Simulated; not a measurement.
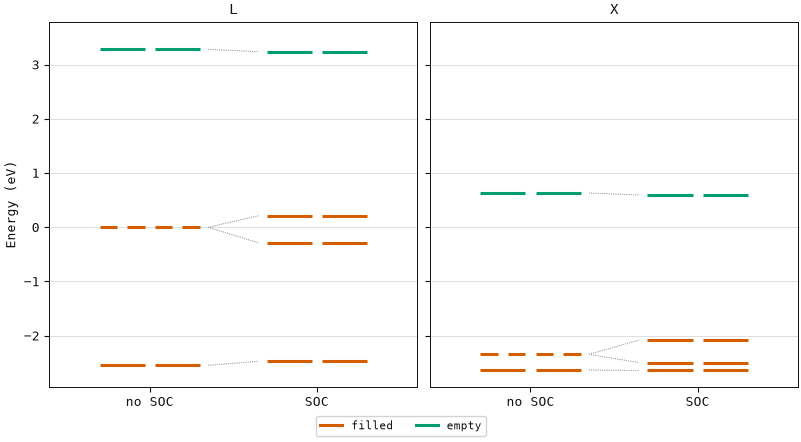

Levels at L and X, each bar one state with spin counted. Zero is the valence top without spin-orbit coupling, and the two sets are aligned on the mean of the six top valence states at L.

System: rocksalt AgI, space group Fm-3m (No. 225), 2 atoms in the primitive cell; cubic a = 6.169 Å. Run without spin-orbit coupling: PBEsol, built-in PAW, 8×8×8 k mesh, 420 eV cutoff, Fermi-Dirac smearing of 0.05 eV. Run with it: PBEsol with D3(BJ) dispersion, PseudoDojo stringent (PBEsol files), 8×8×8 k mesh, 1116 eV cutoff, tetrahedron occupations. Neither carries moments.

**How does spin-orbit coupling change the valence top at L?**

Without it a twofold level lies 2.545 eV above a single one. The coupling mixes them into three pairs, the lower two 0.498 and 2.684 eV under the top one.

**What happens to the direct gaps?**

The vertical gap goes from 3.28 to 3.03 eV at L and from 2.98 to 2.68 eV at X.

**And the smallest gap over all k points computed?**

It narrows from 0.63 eV (valence top at L, conduction bottom at X) to 0.38 eV.

The two runs use different potential files, which adds a little to the differences. LDA, GGA and most meta-GGA functionals understate gaps. The usual form of AgI is wurtzite or zincblende. without SOC: the PAW data sets were made with another functional.

Cost: of two timed runs behind this (inputs of 2 atoms), the shorter took 0.78 s of wall time and the longer 31 s, on 1 to 2 threads of AMD EPYC 7B13 (Zen 3) or Intel Xeon Platinum 8488C (Sapphire Rapids). For example: PBEsol single point, 0.78 s on 2 threads. The hosts were shared, so the times are rough. The program was a development build.
